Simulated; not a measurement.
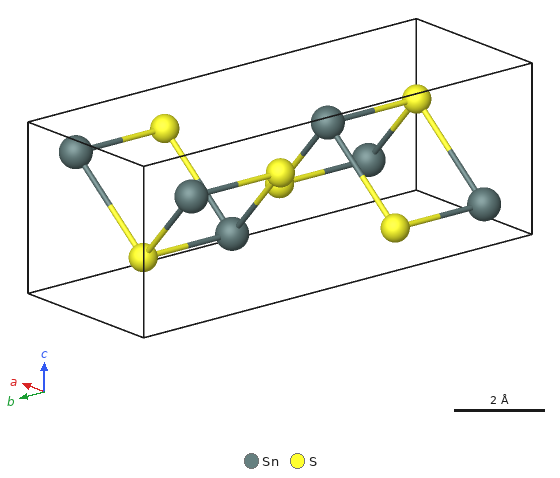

Lattice vibrations of a crystal of SnS, space group Cmcm (No. 63), at the zone centre. Style: ball-and-stick. Shown: the conventional cell (2 times the calculation's cell), from a free direction. Lengths and directions refer to the drawn axes.

Computed with an electronic-structure code, DFT PBE+D3(BJ), scalar-relativistic, plane waves, PAW.

Input
```yaml
crystal:
  lattice:
    - [2.0273515574, -5.6730956561, 0.0]
    - [2.0273515574, 5.6730956561, 0.0]
    - [0.0, 0.0, 4.0610387578]
  atoms:
    - { symbol: Sn, position: [0.8768520643, 0.1231479357, 0.25] }
    - { symbol: Sn, position: [0.1231479357, 0.8768520643, 0.75] }
    - { symbol: S, position: [0.6477900741, 0.3522099259, 0.25] }
    - { symbol: S, position: [0.3522099259, 0.6477900741, 0.75] }
basis:
  ecutwfc: 420
kpoints:
  mp_grid: { grid: [10, 10, 10] }
hamiltonian:
  xc: pbe
  dispersion: d3bj
scf:
  occupations: { method: gaussian, width: 0.02 }
output:
  eigenvalues: true
phonons:
  method: dfpt
  eigenvectors: true
```

Launched with:
```bash
dft run input.yaml --threads 2 --pin off --max-ram 7168MiB --backend cpu --events-out ev --progress --plain --runs-dir out
```

Frequencies are those without the non-analytic (LO–TO) term.

Which optical modes does it have, at what frequencies, and is it stable there?

Answer. The calculation's cell holds 4 atoms, so there are 9 optical modes, in 9 levels. The optical modes span B₁u + 2B₁g + B₃u + 2B₃g + 2A_g + B₂u. One level is unstable (imaginary frequency).

```json
{"level": "1", "symmetry": "B₁u", "frequency (cm⁻¹)": "65i", "activity": "infrared-active"}
{"level": "2", "symmetry": "B₁g", "frequency (cm⁻¹)": "15", "activity": "Raman-active"}
{"level": "3", "symmetry": "B₃u", "frequency (cm⁻¹)": "32", "activity": "infrared-active"}
{"level": "4", "symmetry": "B₃g", "frequency (cm⁻¹)": "49", "activity": "Raman-active"}
{"level": "5", "symmetry": "A_g", "frequency (cm⁻¹)": "101", "activity": "Raman-active"}
{"level": "6", "symmetry": "B₁g", "frequency (cm⁻¹)": "171", "activity": "Raman-active"}
{"level": "7", "symmetry": "B₃g", "frequency (cm⁻¹)": "172", "activity": "Raman-active"}
{"level": "8", "symmetry": "B₂u", "frequency (cm⁻¹)": "209", "activity": "infrared-active"}
{"level": "9", "symmetry": "A_g", "frequency (cm⁻¹)": "239", "activity": "Raman-active"}
```

The displacement patterns, 6 of the levels:

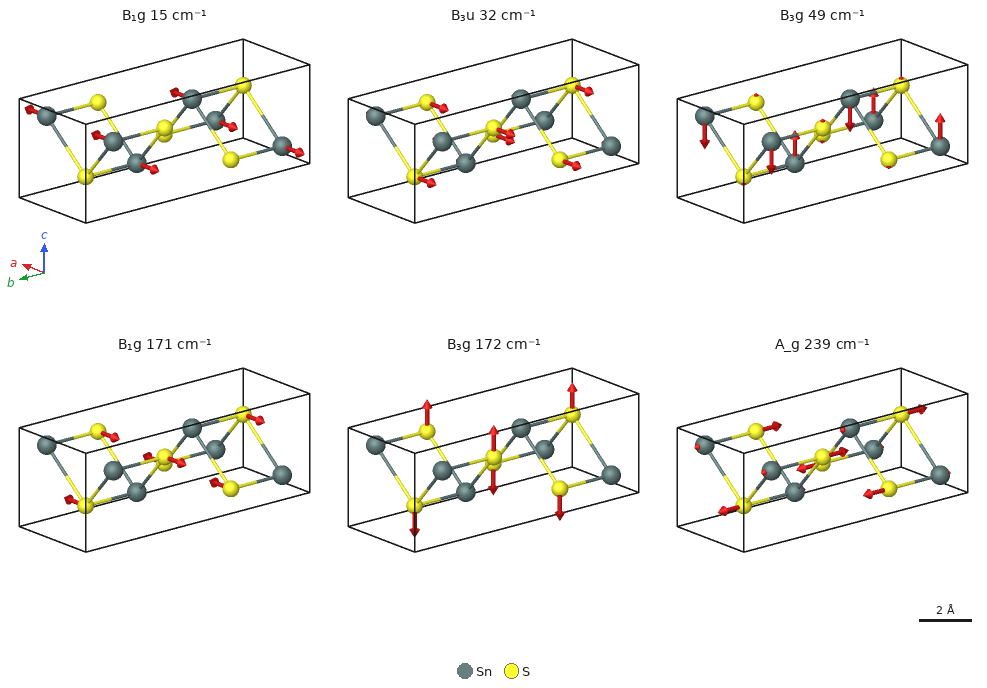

A run of the PBE+D3(BJ) phonon calculation behind this took 77 s of wall time on 2 threads of Intel Xeon 6975P-C (Granite Rapids), with a peak memory of 1.8 GiB. The host was shared, so the time is rough. The program was a development build.
